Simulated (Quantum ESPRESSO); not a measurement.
## LiHg: band-structure run (part 2 of 2)

Continued. System: LiHg (Pm-3m, 2 atoms in the cell). Method: Kohn-Sham DFT of a periodic cell, LDA, PseudoDojo 0.4.1 SR LDA stringent, no spin polarisation (Quantum ESPRESSO 7.5); cutoff 1306.15 eV, 8×8×8 k-mesh, fermi-dirac of 0.05 eV. The structure derives from an entry of the Crystallography Open Database.

Geometry of the input (Å; fractional positions):
```
3.2870  0.0000  0.0000
0.0000  3.2870  0.0000
0.0000  0.0000  3.2870
Hg 0.5000  0.5000  0.5000
Li 0.0000  0.0000  0.0000
```

### The program's output, continued
```
     iteration #  6     ecut=    96.00 Ry     beta= 0.50
     Davidson diagonalization with overlap
     ethr =  4.69E-08,  avg # of iterations =  2.0

     total energy              =    -347.93483037 Ry
     estimated scf accuracy    <       0.00000005 Ry

     iteration #  7     ecut=    96.00 Ry     beta= 0.50
     Davidson diagonalization with overlap
     ethr =  2.18E-10,  avg # of iterations =  2.0

     total energy              =    -347.93483037 Ry
     estimated scf accuracy    <          5.9E-09 Ry

     iteration #  8     ecut=    96.00 Ry     beta= 0.50
     Davidson diagonalization with overlap
     ethr =  2.55E-11,  avg # of iterations =  2.0

     End of self-consistent calculation

          k = 0.0000 0.0000 0.0000 (  3791 PWs)   bands (ev):

  -104.7556 -52.9233 -52.9233 -52.9233 -34.4392   2.6048   2.9750   2.9750
     4.1761   4.1761   4.1761  15.9488  15.9488  15.9488  21.2331  21.2331
    22.1551  28.9831

          k = 0.0000 0.0000 0.1250 (  3823 PWs)   bands (ev):

  -104.7556 -52.9253 -52.9231 -52.9231 -34.4387   2.7633   2.9929   3.1303
     4.1076   4.1076   4.1821  14.5701  16.2767  16.2767  21.1914  21.7614
    23.0487  27.5364

          k = 0.0000 0.0000 0.2500 (  3811 PWs)   bands (ev):

  -104.7555 -52.9302 -52.9228 -52.9228 -34.4373   2.9050   3.0366   3.8920
     3.9485   3.9485   4.1966  12.1616  17.2093  17.2093  21.0797  21.6388
    24.8516  25.0684

          k = 0.0000 0.0000 0.3750 (  3804 PWs)   bands (ev):

  -104.7554 -52.9352 -52.9225 -52.9225 -34.4360   2.9771   3.0808   3.7975
     3.7975   4.2112   5.1759   9.8226  18.6299  18.6299  20.9510  21.4853
    22.6815  22.6815

          k = 0.0000 0.0000-0.5000 (  3804 PWs)   bands (ev):

  -104.7554 -52.9372 -52.9223 -52.9223 -34.4354   3.0038   3.0993   3.7370
     3.7370   4.2173   6.2360   8.4044  20.1311  20.1311  20.8595  20.8595
    20.8925  21.4328

          k = 0.0000 0.1250 0.1250 (  3825 PWs)   bands (ev):

  -104.7555 -52.9252 -52.9252 -52.9230 -34.4381   2.9128   3.1441   3.1589
     4.0396   4.1053   4.1246  14.5559  15.1560  16.5983  21.3527  22.9880
    23.0422  25.8426

          k = 0.0000 0.1250 0.2500 (  3799 PWs)   bands (ev):

  -104.7555 -52.9301 -52.9248 -52.9227 -34.4368   3.0050   3.1955   3.7867
     3.9577   4.0526   4.1337  12.3485  15.7037  17.5123  20.8754  22.9229
    23.9324  25.0259

          k = 0.0000 0.1250 0.3750 (  3807 PWs)   bands (ev):

  -104.7554 -52.9350 -52.9245 -52.9223 -34.4355   3.0644   3.2471   3.6834
     3.8099   4.1507   5.2888  10.0135  16.7786  18.9055  19.8877  22.7528
    22.7626  23.1968

          k = 0.0000 0.1250-0.5000 (  3818 PWs)   bands (ev):

  -104.7553 -52.9371 -52.9243 -52.9222 -34.4350   3.0879   3.2713   3.6186
     3.7505   4.1578   6.3322   8.6112  17.6078  19.0410  20.5042  20.8694
    22.6418  23.0173

          k = 0.0000 0.2500 0.2500 (  3800 PWs)   bands (ev):

  -104.7554 -52.9298 -52.9297 -52.9223 -34.4356   3.0768   3.5980   3.6232
     3.9653   4.0015   4.5211  12.3454  13.8323  18.3636  19.5789  23.0898
    24.4306  24.9897

          k = 0.0000 0.2500 0.3750 (  3814 PWs)   bands (ev):

  -104.7553 -52.9346 -52.9294 -52.9220 -34.4345   3.1370   3.4290   3.8011
     3.8398   4.0091   5.6928  10.4560  14.1444  18.2383  19.6259  22.9536
    22.9538  23.9526

          k = 0.0000 0.2500-0.5000 (  3806 PWs)   bands (ev):

  -104.7552 -52.9367 -52.9292 -52.9218 -34.4340   3.1616   3.3621   3.7835
     3.8417   4.0185   6.7039   9.0973  14.5614  17.5965  20.8937  21.5469
    23.0964  23.3353

          k = 0.0000 0.3750 0.3750 (  3810 PWs)   bands (ev):

  -104.7552 -52.9343 -52.9343 -52.9217 -34.4334   3.2016   3.2188   3.8631
     3.8803   4.2664   6.6361  10.5418  12.0809  17.0856  20.4801  22.8970
    23.0565  23.4495

          k = 0.0000 0.3750-0.5000 (  3788 PWs)   bands (ev):

  -104.7552 -52.9363 -52.9341 -52.9215 -34.4329   3.1364   3.2293   3.8167
     3.8846   4.4118   7.6227   9.5810  11.7808  16.6550  20.9184  22.9822
    23.0007  23.0606

          k = 0.0000-0.5000-0.5000 (  3836 PWs)   bands (ev):

  -104.7551 -52.9361 -52.9361 -52.9214 -34.4325   3.0499   3.2574   3.8306
     3.8306   4.6237   8.9735   9.7852   9.7852  16.3207  20.9288  22.8996
    22.8996  23.9646

          k = 0.1250 0.1250 0.1250 (  3821 PWs)   bands (ev):

  -104.7555 -52.9251 -52.9250 -52.9250 -34.4376   3.1613   3.1613   3.2166
     4.0471   4.0501   4.0501  14.8583  14.8583  15.6864  22.6411  23.0373
    23.0373  25.4459

          k = 0.1250 0.1250 0.2500 (  3806 PWs)   bands (ev):

  -104.7554 -52.9300 -52.9247 -52.9247 -34.4363   3.2043   3.2364   3.7628
     3.8766   4.0558   4.1966  12.5633  15.7107  16.1751  21.8919  22.3744
    23.9175  24.5004

          k = 0.1250 0.1250 0.3750 (  3806 PWs)   bands (ev):

  -104.7553 -52.9349 -52.9244 -52.9243 -34.4351   3.2512   3.2998   3.6809
     3.7093   4.0851   5.4173  10.2232  16.9749  16.9956  20.4700  20.8443
    23.9622  24.1618

          k = 0.1250 0.1250-0.5000 (  3808 PWs)   bands (ev):

  -104.7553 -52.9369 -52.9242 -52.9242 -34.4346   3.2730   3.3292   3.6213
     3.6402   4.0943   6.4431   8.8348  17.4304  18.5667  18.6489  20.2888
    24.1091  24.1315

          k = 0.1250 0.2500 0.2500 (  3789 PWs)   bands (ev):

  -104.7553 -52.9296 -52.9296 -52.9244 -34.4352   3.2669   3.6039   3.6264
     3.8596   3.9221   4.7029  12.6593  13.9545  16.6221  20.3822  22.6289
    23.3770  24.4368

          k = 0.1250 0.2500 0.3750 (  3802 PWs)   bands (ev):

  -104.7552 -52.9345 -52.9292 -52.9240 -34.4340   3.3236   3.4379   3.7236
     3.7823   3.9654   5.8645  10.7214  14.3784  17.3532  19.0935  21.1352
    23.2049  24.8058

          k = 0.1250 0.2500-0.5000 (  3792 PWs)   bands (ev):

  -104.7552 -52.9365 -52.9291 -52.9239 -34.4335   3.3509   3.3707   3.6606
     3.8079   3.9961   6.8558   9.3669  14.8433  17.4876  18.9867  20.1421
    23.2007  25.0615

          k = 0.1250 0.3750 0.3750 (  3805 PWs)   bands (ev):

  -104.7552 -52.9341 -52.9341 -52.9237 -34.4329   3.2248   3.3876   3.7486
     3.7549   4.2870   6.8407  10.8814  12.3122  16.9705  19.2213  21.3221
    22.0321  23.9630

          k = 0.1250 0.3750-0.5000 (  3806 PWs)   bands (ev):

  -104.7551 -52.9361 -52.9340 -52.9235 -34.4324   3.1429   3.4170   3.6897
     3.7632   4.4288   7.8171   9.9089  12.0754  16.6131  20.1634  20.3402
    22.1394  23.3761

          k = 0.1250-0.5000-0.5000 (  3820 PWs)   bands (ev):

  -104.7551 -52.9360 -52.9360 -52.9234 -34.4320   3.0555   3.4481   3.7019
     3.7019   4.6274   9.1172  10.1427  10.1427  16.2833  20.5815  21.5623
    21.5623  21.7411

          k = 0.2500 0.2500 0.2500 (  3824 PWs)   bands (ev):

  -104.7552 -52.9293 -52.9292 -52.9292 -34.4340   3.5795   3.5971   3.5971
     3.7798   3.7798   5.2881  13.5380  13.5380  14.9431  20.9344  20.9345
    20.9345  26.0208

          k = 0.2500 0.2500 0.3750 (  3815 PWs)   bands (ev):

  -104.7552 -52.9341 -52.9289 -52.9289 -34.4329   3.4400   3.4730   3.6429
     3.7474   4.0128   6.4130  11.3904  14.8477  15.1793  18.6802  19.7551
    21.5100  24.3749

          k = 0.2500 0.2500-0.5000 (  3808 PWs)   bands (ev):

  -104.7551 -52.9361 -52.9288 -52.9287 -34.4324   3.3775   3.4089   3.6515
     3.7504   4.0984   7.3686  10.0321  15.3862  16.1242  17.0938  19.3170
    22.0006  23.4386

          k = 0.2500 0.3750 0.3750 (  3803 PWs)   bands (ev):

  -104.7551 -52.9338 -52.9337 -52.9285 -34.4318   3.2414   3.4693   3.4944
     3.8806   4.3174   7.4511  11.8059  12.9159  15.8897  17.6772  19.7199
    20.0350  22.3806

          k = 0.2500 0.3750-0.5000 (  3812 PWs)   bands (ev):

  -104.7550 -52.9358 -52.9336 -52.9284 -34.4313   3.1585   3.4156   3.4904
     3.9020   4.4601   8.4104  10.7583  12.9158  16.4974  17.0324  19.1230
    20.6321  21.0071

          k = 0.2500-0.5000-0.5000 (  3792 PWs)   bands (ev):

  -104.7550 -52.9356 -52.9356 -52.9282 -34.4308   3.0692   3.4243   3.4243
     3.9292   4.6362   9.6104  11.0955  11.0955  16.1921  18.3184  19.3084
    19.3084  19.9072

          k = 0.3750 0.3750 0.3750 (  3797 PWs)   bands (ev):

  -104.7550 -52.9334 -52.9334 -52.9334 -34.4306   3.2442   3.2682   3.2682
     4.3391   4.3391   8.5126  13.1001  13.1001  14.0892  17.5598  17.5598
    19.1471  20.4654

          k = 0.3750 0.3750-0.5000 (  3820 PWs)   bands (ev):

  -104.7550 -52.9354 -52.9333 -52.9332 -34.4302   3.1680   3.1815   3.2674
     4.3471   4.5231   9.4856  11.8026  14.0673  14.2702  16.3050  17.7883
    18.6188  19.6696

          k = 0.3750-0.5000-0.5000 (  3796 PWs)   bands (ev):

  -104.7549 -52.9353 -52.9353 -52.9331 -34.4297   3.0828   3.1813   3.1813
     4.4348   4.6450  10.6162  12.3779  12.3779  15.2123  16.0994  17.2063
    17.2063  19.3745

          k =-0.5000-0.5000-0.5000 (  3840 PWs)   bands (ev):

  -104.7549 -52.9351 -52.9351 -52.9351 -34.4292   3.0885   3.0885   3.0885
     4.6487   4.6487  11.8209  13.2506  13.2506  13.2506  16.0605  16.0605
    16.0605  19.1816

     the Fermi energy is    10.7379 ev

!    total energy              =    -347.93483037 Ry
     estimated scf accuracy    <          4.0E-12 Ry
     smearing contrib. (-TS)   =      -0.00082218 Ry
     internal energy E=F+TS    =    -347.93400819 Ry

     The total energy is F=E-TS. E is the sum of the following terms:
     one-electron contribution =    -180.22283619 Ry
     hartree contribution      =      92.80566443 Ry
     xc contribution           =     -58.20162074 Ry
     ewald contribution        =    -202.31521569 Ry

     convergence has been achieved in   8 iterations

     Forces acting on atoms (cartesian axes, Ry/au):

     atom    1 type  1   force =     0.00000000    0.00000000    0.00000000
     atom    2 type  2   force =     0.00000000    0.00000000    0.00000000

     Total force =     0.000000     Total SCF correction =     0.000000

     Computing stress (Cartesian axis) and pressure

          total   stress  (Ry/bohr**3)                   (kbar)     P=      -28.84
  -0.00019605   0.00000000   0.00000000          -28.84        0.00        0.00
   0.00000000  -0.00019605   0.00000000            0.00      -28.84        0.00
   0.00000000   0.00000000  -0.00019605            0.00        0.00      -28.84

=------------------------------------------------------------------------------=
   JOB DONE.
=------------------------------------------------------------------------------=
```

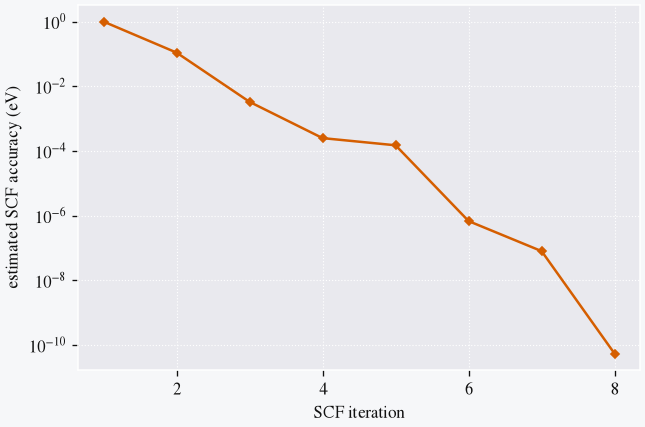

Fig. 1: Convergence of the self-consistent field: estimated SCF accuracy against the iteration. The field takes 8 iterations in all.

The LDA band structure behind this (2 atoms in its input) needed 41 s on one thread of Arm Neoverse V2. The host was shared, so the time is rough.
